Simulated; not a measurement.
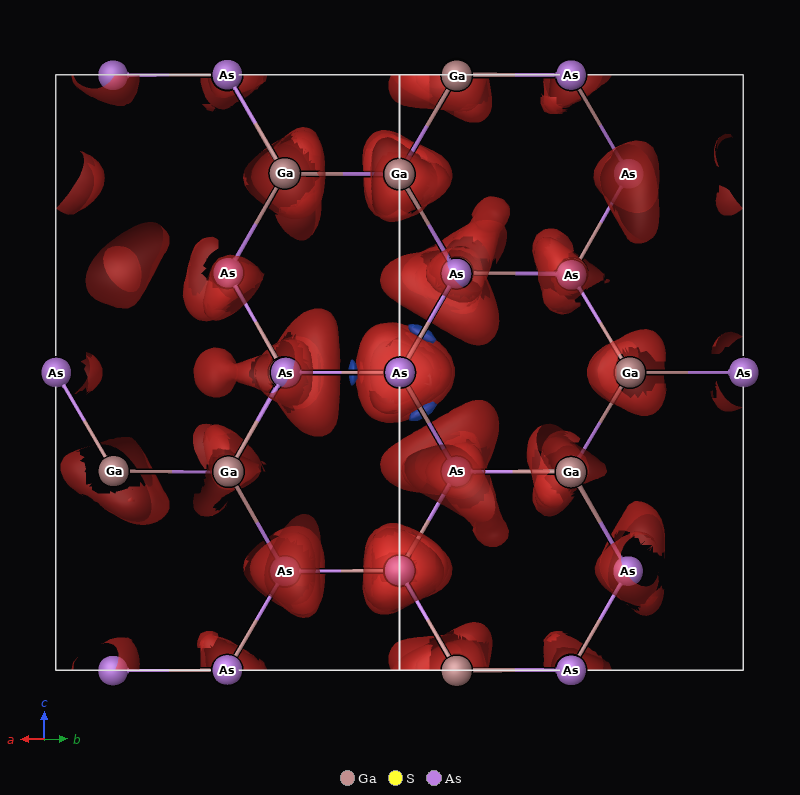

Figure. S on an arsenic site in GaAs (48-site supercell, charge +1 at the neutral defect's positions). Change of density from the neutral defect, for each electron removed, positive where density is lost: red surfaces at +0.002 and blue ones at −0.002 1/Å³, in the supercell (defect at the centre) seen along [110] (the regions close to the nuclei are left out). Cores are masked to 0.8 Å (Ga), 0.7 Å (S) and 0.8 Å (As).

Host space group P6_3mc; k mesh 2×2×2, Gaussian smearing of 0.05 eV; spin-polarised; the charge is compensated by a uniform background, with no correction for the cell's size. The host cell comes from a database of computed structures, not from a measurement. The defect started at one place with small seeded moments; other sites and spin states weren't tried.

These are results of an electronic-structure code, DFT PBE, scalar-relativistic, plane waves, PAW, not measurements.

In a PAW calculation such maps are meaningful between the atoms, not at the nuclei.

Does the defect hold the charge?

Answer. The map is the change of the whole density, so it holds the host's screening as well as the carrier: under 10 % of it stands above the even share that like atoms far from the site hold, and about 10 % lies on the five atoms within 2.5 Å of the site, out of 48. Shares are sums over atomic cells sized by the Bader volumes. Neither charge state keeps a moment in this calculation; in the one with an odd electron count both spins share partly filled bands, which isn't shown to be the ground state. The neutral cell has no gap at its Fermi level: its highest electrons sit in a partly filled band, so moments needn't be whole; PBE's narrow gaps, its spreading of carriers and the small cell can add to this.

Time and hardware: 4 timed runs behind this (inputs of 48 atoms) took 28 s to 5.2 min of wall time each, on 8 threads of Arm Neoverse V2. Launch command: `dft run input.yaml --threads 8 --pin off --max-ram 16384MiB --backend cpu --events-out ev --progress --plain --runs-dir out`. The machines were shared, so the times are rough. The program was a development build.
